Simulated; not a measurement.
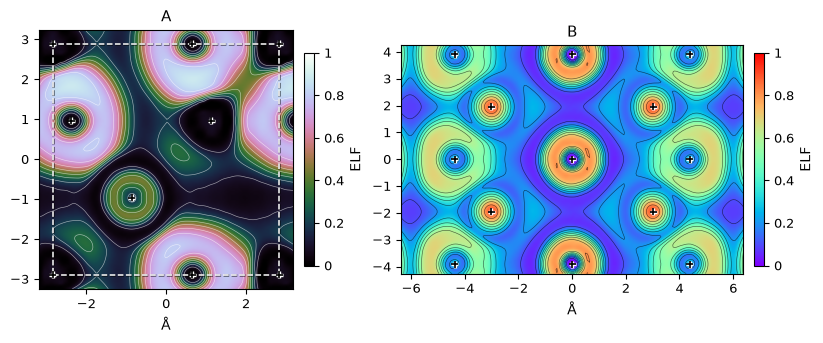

The electron localisation function of 2 systems, each on a plane through atoms (crosses mark nuclei in the plane).

Theory: Kohn-Sham DFT of a periodic cell, PBEsol, built-in PAW.

System 1: MgAl2C2, the (110) plane of the conventional cell. Space group P-3m1; computed pressure about 5 GPa in this cell.

System 2: EuFe2As2, the (11̄0) plane of the cell of the magnetic structure. Space group Fmmm; not relaxed (largest force 0.9 eV/Å); computed pressure about −8 GPa in this cell; no Hubbard U on the f states and no spin–orbit coupling; the program warned that a starting moment wasn't kept; spin-polarised.

```
CELL_PARAMETERS angstrom
5.49830 0.00000 0.00000
0.00000 5.55460 0.00000
0.00000 0.00000 12.05900
ATOMIC_POSITIONS crystal
Eu 0.00000 0.00000 0.00000
Eu 0.50000 0.50000 0.00000
Eu 0.50000 0.00000 0.50000
Eu 0.00000 0.50000 0.50000
As 0.50000 0.00000 0.13680
As 0.00000 0.50000 0.13680
As 0.00000 0.00000 0.63680
As 0.50000 0.50000 0.63680
As 0.00000 0.00000 0.36320
As 0.50000 0.50000 0.36320
As 0.50000 0.00000 0.86320
As 0.00000 0.50000 0.86320
Fe 0.25000 0.25000 0.25000
Fe 0.75000 0.75000 0.25000
Fe 0.75000 0.25000 0.75000
Fe 0.25000 0.75000 0.75000
Fe 0.75000 0.25000 0.25000
Fe 0.25000 0.75000 0.25000
Fe 0.25000 0.25000 0.75000
Fe 0.75000 0.75000 0.75000
```

Question: Which map belongs to which system?

Answer: Panel A is system 1, MgAl2C2: the plane holds Al, Mg and C. Al–C (1.99 Å): the ELF peaks at about 0.85 in the valence shell of C, 0.8 Å from its nucleus, and is about 0.85 at the midpoint. Panel B is system 2, EuFe2As2: the plane holds Eu, As and Fe. Fe–As (2.38 Å): the ELF is about 0.45 at the midpoint.

Wall-clock times with 5 atoms in the input: PBEsol cell relaxation, 9.7 s on 2 threads of Arm Neoverse V1; PBEsol single point, 2.9 min on 2 threads of Arm Neoverse V2. Launch command: `dft run input.yaml --threads 2 --pin off --max-ram 5632MiB --backend cpu --events-out ev --progress --plain --runs-dir out`. The times give a sense of scale, and aren't a controlled comparison. The hosts were shared, and the program was a development build.
